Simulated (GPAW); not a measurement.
# CdO (Monteponite) (Fm-3m) in GPAW: electron localisation function with PBEsol

Aim: the electron localisation function of CdO (Monteponite) with PBEsol.

All numbers are computed with GPAW 26.7.0; they aren't measurements. Logs are shortened: lines on timing, memory, paths and dates and some standing lists are left out, and cuts for length are marked. The log counts tension as positive stress, the text compression.

## Step 1: The crystal as given

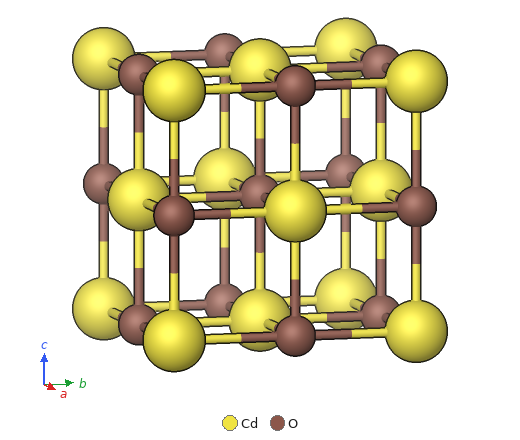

The structure, seen slightly off an axis (cadmium yellow, oxygen brown).

## Step 2: Electron localisation function, PBEsol

run.py reads:

```python
from ase.dft.bandgap import bandgap
from ase.io import read, write
from ase.units import Bohr, GPa
from gpaw import GPAW, PW, setup_paths
from gpaw.elf import elf_from_dft_calculation

setup_paths.insert(0, '.')

atoms = read('CdO.cif')

calc = GPAW(mode=PW(680),
            xc='PBEsol',
            kpts={'size': (5, 5, 5), 'gamma': True},
            occupations={'name': 'fermi-dirac', 'width': 0.01},
            nbands=18,
            convergence={'density': 1e-05, 'energy': 1e-05},
            maxiter=150,
            txt='gpaw.txt')
atoms.calc = calc
energy = atoms.get_potential_energy()
forces = atoms.get_forces()
stress = atoms.get_stress()
calc.write('gs.gpw')
write('result.traj', atoms)
print(f'Energy: {energy:.6f} eV')
print('Forces (eV/A):')
print(forces.round(4))
print('Stress (GPa):', (stress / GPa).round(3))
print('Fermi level:', round(calc.get_fermi_level(), 4), 'eV')
print(f'Gap: {bandgap(calc)[0]:.4f} eV, direct: {bandgap(calc, direct=True)[0]:.4f} eV')

# fields on the real-space grid
write('density.cube', atoms, data=calc.get_pseudo_density() * Bohr**3)
write('potential.cube', atoms, data=calc.get_electrostatic_potential())
write('elf.cube', atoms, data=elf_from_dft_calculation(calc).data)
```

CdO.cif reads:

```cif
data_CdO
_cell_length_a 3.32269476
_cell_length_b 3.32269476
_cell_length_c 3.32269476
_cell_angle_alpha 60.00000000
_cell_angle_beta 60.00000000
_cell_angle_gamma 60.00000000
_space_group_name_H-M_alt 'P1'
_space_group_name_Hall 'P 1'
_space_group_IT_number 1
loop_
_space_group_symop_operation_xyz
'x,y,z'
loop_
_atom_site_label
_atom_site_type_symbol
_atom_site_symmetry_multiplicity
_atom_site_Wyckoff_symbol
_atom_site_fract_x
_atom_site_fract_y
_atom_site_fract_z
_atom_site_occupancy
Cd1 Cd 1 a 0.0000000000 0.0000000000 0.0000000000 1
O1 O 1 a 0.5000000000 0.5000000000 0.5000000000 1
```

Potentials or basis: PAW data sets generated in the run's folder for this functional, pw.

On the command line:

```bash
$ gpaw-setup -f PBEsol Cd O
$ OMP_NUM_THREADS=1 python run.py
```

gpaw.txt:

```text
__  _  _
 | _ |_)|_||  |
 |__||  | ||/\| - 26.7.0

Input parameters:
  mode=PW(ecut=680.0),
  convergence={'density': 1e-05, 'energy': 1e-05},
  kpts=MonkhorstPack(size=(5, 5, 5), gamma=True),
  maxiter=150,
  nbands=18,
  occupations=Occupations(name='fermi-dirac', width=0.01),
  xc=XC(name='PBEsol')

Diagonalizing LCAO Hamiltonian
Converting LCAO to pw mode

                 O

       Cd

Atoms  # Å, Bohr magnetons
|   | symbol |        x |        y |        z |    initial magnetic moments |
|---|--------|----------|----------|----------|-----------------------------|
| 0 |     Cd | 0.000000 | 0.000000 | 0.000000 | ( 0.0000,  0.0000,  0.0000) |
| 1 |      O | 3.322695 | 1.918359 | 1.356484 | ( 0.0000,  0.0000,  0.0000) |

Unit cell  # Å
| periodic |        x |        y |        z |  lengths |    angles |
|----------|----------|----------|----------|----------|-----------|
|      yes | 3.322695 | 0.000000 | 0.000000 | 3.322695 | 60.000000 |
|      yes | 1.661347 | 2.877538 | 0.000000 | 3.322695 | 60.000000 |
|      yes | 1.661347 | 0.959179 | 2.712969 | 3.322695 | 60.000000 |

Number of symmetries: 48
Symmetry operations  # r_c * U_cc + t_c -> r_c
|    | kind |            matrix            |
|----|------|------------------------------|
|  0 |  σ   |  1, 0, 0,  1, 0,-1,  1,-1, 0 |
|  1 |  C2  |  1, 0, 0,  1,-1, 0,  1, 0,-1 |
|  2 |  E   |  1, 0, 0,  0, 1, 0,  0, 0, 1 |
|  3 |  σ   |  1, 0, 0,  0, 0, 1,  0, 1, 0 |
|  4 |  C4  |  1, 0,-1,  1, 0, 0,  1,-1, 0 |
|  5 |  S6  |  1, 0,-1,  1,-1, 0,  1, 0, 0 |
|  6 |  σ   |  1, 0,-1,  0, 1,-1,  0, 0,-1 |
|  7 |  C3  |  1, 0,-1,  0, 0,-1,  0, 1,-1 |
|  8 |  S6  |  1,-1, 0,  1, 0, 0,  1, 0,-1 |
|  9 |  C4  |  1,-1, 0,  1, 0,-1,  1, 0, 0 |
| 10 |  C3  |  1,-1, 0,  0,-1, 1,  0,-1, 0 |
| 11 |  σ   |  1,-1, 0,  0,-1, 0,  0,-1, 1 |
| 12 |  σ   |  0, 1, 0,  1, 0, 0,  0, 0, 1 |
| 13 |  C4  |  0, 1, 0,  0, 1,-1, -1, 1, 0 |
| 14 |  C3  |  0, 1, 0,  0, 0, 1,  1, 0, 0 |
| 15 |  S6  |  0, 1, 0, -1, 1, 0,  0, 1,-1 |
| 16 |  C2  |  0, 1,-1,  1, 0,-1,  0, 0,-1 |
| 17 |  σ   |  0, 1,-1,  0, 1, 0, -1, 1, 0 |
| 18 |  S4  |  0, 1,-1,  0, 0,-1,  1, 0,-1 |
| 19 |  C4  |  0, 1,-1, -1, 1, 0,  0, 1, 0 |
| 20 |  C3  |  0, 0, 1,  1, 0, 0,  0, 1, 0 |
| 21 |  σ   |  0, 0, 1,  0, 1, 0,  1, 0, 0 |
| 22 |  S6  |  0, 0, 1,  0,-1, 1, -1, 0, 1 |
| 23 |  C4  |  0, 0, 1, -1, 0, 1,  0,-1, 1 |
| 24 |  S4  |  0, 0,-1,  1, 0,-1,  0, 1,-1 |
| 25 |  C3  |  0, 0,-1,  0, 1,-1,  1, 0,-1 |
| 26 |  C2  |  0, 0,-1,  0,-1, 0, -1, 0, 0 |
| 27 |  S6  |  0, 0,-1, -1, 0, 0,  0,-1, 0 |
| 28 |  S4  |  0,-1, 1,  1,-1, 0,  0,-1, 0 |
| 29 |  C4  |  0,-1, 1,  0, 0, 1, -1, 0, 1 |
| 30 |  C2  |  0,-1, 1,  0,-1, 0,  1,-1, 0 |
| 31 |  σ   |  0,-1, 1, -1, 0, 1,  0, 0, 1 |
| 32 |  C3  |  0,-1, 0,  1,-1, 0,  0,-1, 1 |
| 33 |  S6  |  0,-1, 0,  0, 0,-1, -1, 0, 0 |
| 34 |  S4  |  0,-1, 0,  0,-1, 1,  1,-1, 0 |
| 35 |  C2  |  0,-1, 0, -1, 0, 0,  0, 0,-1 |
| 36 |  C2  | -1, 1, 0,  0, 1, 0,  0, 1,-1 |
| 37 |  S6  | -1, 1, 0,  0, 1,-1,  0, 1, 0 |
| 38 |  S4  | -1, 1, 0, -1, 0, 1, -1, 0, 0 |
| 39 |  C3  | -1, 1, 0, -1, 0, 0, -1, 0, 1 |
| 40 |  S6  | -1, 0, 1,  0, 0, 1,  0,-1, 1 |
| 41 |  C2  | -1, 0, 1,  0,-1, 1,  0, 0, 1 |
| 42 |  C3  | -1, 0, 1, -1, 1, 0, -1, 0, 0 |
| 43 |  S4  | -1, 0, 1, -1, 0, 0, -1, 1, 0 |
| 44 |  C2  | -1, 0, 0,  0, 0,-1,  0,-1, 0 |
| 45 |  i   | -1, 0, 0,  0,-1, 0,  0, 0,-1 |
| 46 |  σ   | -1, 0, 0, -1, 1, 0, -1, 0, 1 |
| 47 |  C2  | -1, 0, 0, -1, 0, 1, -1, 1, 0 |

BZ-sampling:
  Number of BZ points: 125
  Number of IBZ points: 10

  Monkhorst-Pack size: [5, 5, 5]
  Monkhorst-Pack shift: [0, 0, 0]

K-points  # in reciprocal-cell coordinates
|   |                                coordinates |     weight |
|---|--------------------------------------------|------------|
| 0 | (  0.00000000,   0.00000000,   0.00000000) | 0.00800000 |
| 1 | (  0.20000000,   0.20000000,   0.00000000) | 0.04800000 |
| 2 | (  0.20000000,   0.20000000,   0.20000000) | 0.06400000 |
| 3 | (  0.40000000,   0.20000000,  -0.20000000) | 0.19200000 |
| 4 | (  0.40000000,   0.20000000,   0.20000000) | 0.09600000 |
| 5 | (  0.40000000,   0.40000000,  -0.40000000) | 0.19200000 |
| 6 | (  0.40000000,   0.40000000,  -0.20000000) | 0.09600000 |
| 7 | (  0.40000000,   0.40000000,   0.00000000) | 0.04800000 |
| 8 | (  0.40000000,   0.40000000,   0.20000000) | 0.19200000 |
| 9 | (  0.40000000,   0.40000000,   0.40000000) | 0.06400000 |

Plane wave coefficients: 1055
Cutoff: 680.0 eV

Spin-components: 1 (collinear spins)
Bands:           18
Projectors:      11
Spin-degeneracy: 2
Datatype:        complex128

Parallelization:
  kpt:    1
  domain: 1
  band:   1

Density:
  Valence electrons: 18.0
  Components: 1
  Grid points: [20 20 20]
  Charge: 0.0  # |e|

Potential:
  Grid points: [20 20 20]

species:
  Cd:
    name:    Cadmium
    Z:       48.0
    valence: 12
    core:    36
    charge:  0.0  # [|e|]
    compensation charges:
      type: gauss
      rc: 0.38  # [Å]
      lmax: 2
    cutoffs:
      filter: 2.12  # [Å]
      core: 2.62  # [Å]
    projectors
    | kind |    occ | energy [eV] | rcut [Å] |
    |------|--------|-------------|----------|
    |   5s |  2.000 |      -5.696 |    1.191 |
    |   5p |  0.000 |      -1.145 |    1.228 |
    |   4d | 10.000 |     -11.735 |    1.164 |
    |    s |        |      21.516 |    1.191 |
    |    p |        |      26.066 |    1.228 |
    |    d |        |      15.476 |    1.164 |

    Using partial waves for Cd as LCAO basis

  O:
    name:    Oxygen
    Z:       8.0
    valence: 6
    core:    2
    charge:  0.0  # [|e|]
    compensation charges:
      type: gauss
      rc: 0.21  # [Å]
      lmax: 2
    cutoffs:
      filter: 1.17  # [Å]
      core: 0.83  # [Å]
    projectors
    | kind |    occ | energy [eV] | rcut [Å] |
    |------|--------|-------------|----------|
    |   2s |  2.000 |     -23.808 |    0.688 |
    |   2p |  4.000 |      -8.972 |    0.598 |
    |    s |        |       3.404 |    0.688 |
    |    p |        |      18.239 |    0.598 |
    |    d |        |       0.000 |    0.619 |

    Using partial waves for O as LCAO basis

Reference energy: -154136.277286  # eV

eigensolver:
  PPCG
  Converge bands: occupied
  niter=2

density mixing:
  MSR1-Mixer
  Pratt-step length: 0.05
  Maximum mixing coefficient: 0.75
  Old densities: 10
  SVD Regularization: 0.005
  Good broyden scale: 1.0
  Trust region scale: 1.0
  Backstep threshold: 4.0
  History deletion threshold: 6.0
  Fourier metric: weight=20.0, sigma=0.015

occupation numbers:
  Fermi-Dirac:
    width: 0.0100  # eV

poisson solver:
  ecut: 5440.0  # eV

xc functional:
  name: PBEsol with 2 nearest neighbor stencil

convergence criteria:
- Maximum integral of absolute [dens]ity change: 1e-05 electrons / valence electron
- Maximum [total energy] change in last 3 cyles: 1e-05 eV / valence electron
- Maximum integral of absolute [eigenst]ate change: 4e-08 eV^2 / valence electron
maximum number of iterations: 150

SCF iterations
|iter     | |      energy | eigst |  dens |
|---------|-|-------------|-------|-------|
|iter:   1| |  -10.535309 | -0.53 |       |
|iter:   2| |  -10.047127 | -2.31 | -0.97 |
|iter:   3| |   -8.954487 | -1.20 | -1.03 |
|iter:   4| |   -8.936960 | -3.40 | -1.52 |
|iter:   5| |   -8.929585 | -3.64 | -1.77 |
|iter:   6| |   -8.929608 | -5.70 | -3.00 |
|iter:   7| |   -8.929613c| -6.68 | -3.40 |
|iter:   8| |   -8.929613c| -8.77c| -4.62 |
|iter:   9| |   -8.929613c| -8.75c| -5.22c|

Converged in 9 steps
Energy contributions relative to reference atoms: (reference = -154136.277286)

Energy contributions:
  Kinetic:          24.999318
  Coulomb:         -22.245389
  Zero:              0.181493
  External:          0.000000
  Xc:              -11.864699
  Entropy:          -0.000671
  Spinorbit:         0.000000
  ----------------------------
  Free energy:      -8.929949
  Extrapolated:     -8.929613

dipole moment: (-21.665671, -12.508681, -8.844973)  # |e|*Ang

Fermi level: 6.151
Eigenvalues  # (at kpt = [0.000, 0.000, 0.000])
| band index |      eig [eV] | occ [0-2] |
|------------|---------------|-----------|
|          0 |       -11.074 |     2.000 |
|        ... |               |           |
|          2 |        -0.360 |     2.000 |
|          3 |        -0.360 |     2.000 |
|          4 |        -0.063 |     2.000 |
|          5 |        -0.063 |     2.000 |
|          6 |         4.819 |     2.000 |
|          7 |         4.819 |     2.000 |
[... 8 lines left out ...]
|         16 |        24.260 |     0.000 |
|         17 |        29.328 |     0.000 |

No gap
No difference between direct/indirect transitions

Forces  # eV/Ang
|       x |        y |        z |
|---------|----------|----------|
| 0.00000 | -0.00000 | -0.00000 |  # Cd   0
| 0.00000 |  0.00000 |  0.00000 |  # O    1

Stress tensor  # eV/Ang^3
|         x |         y |         z |
|-----------|-----------|-----------|
|  0.013167 | -0.000000 | -0.000000 |
| -0.000000 |  0.013167 | -0.000000 |
| -0.000000 | -0.000000 |  0.013167 |

# Writing to gs.gpw (mode='')
```

Wall time 5.9 s (1 thread of Arm Neoverse V2, shared host); peak memory 0.14 GiB.

Results:

| Quantity | Value |
| --- | --- |
| Free energy | -8.9299 eV |
| Pressure | -2.1 GPa |
| Band gap on the k mesh | none (metal or under the smearing width) |

Levels at points of the mesh, in eV from the Fermi level:
| k point | band 5 | band 6 | band 7 | band 8 | band 9 | band 10 | band 11 | band 12 | band 13 | band 14 |
| --- | --- | --- | --- | --- | --- | --- | --- | --- | --- | --- |
| (0.00, 0.00, 0.00) | -6.21 | -6.21 | -1.33 | -1.33 | -1.33 | -0.43 | 14.47 | 16.96 | 16.96 | 16.96 |

Axes a, b and c in the maps are those of the conventional cell.

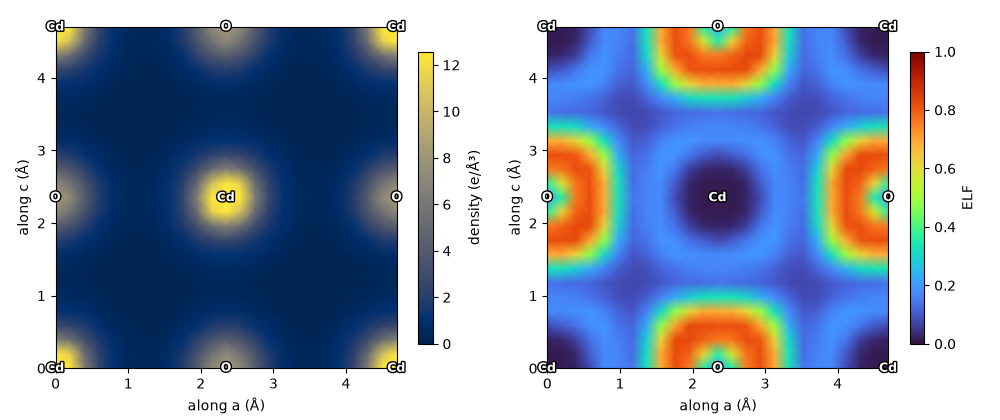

Density (left) and ELF (right) in the ac plane at y = 0.000 (fractional), which holds Cd and O. Only atoms in the plane are labelled; the density scale stops at 12.58 e/Å³. Both are smooth PAW fields of the valence electrons: close to the nuclei they are not physical.

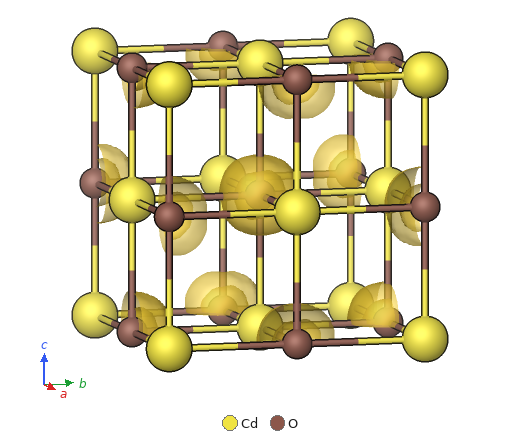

Surface of ELF = 0.78, just under the lower of the main maxima, in one cell; it is cut at the cell's faces.

Maxima of ELF: 0.84 in the shell around O, 0.6 Å from O.

Caveat: the k mesh is coarse (spacing up to 0.46 Å⁻¹), so the values aren't converged; the cutoff is short for stress and forces, so pressures can be off by a GPa or more.
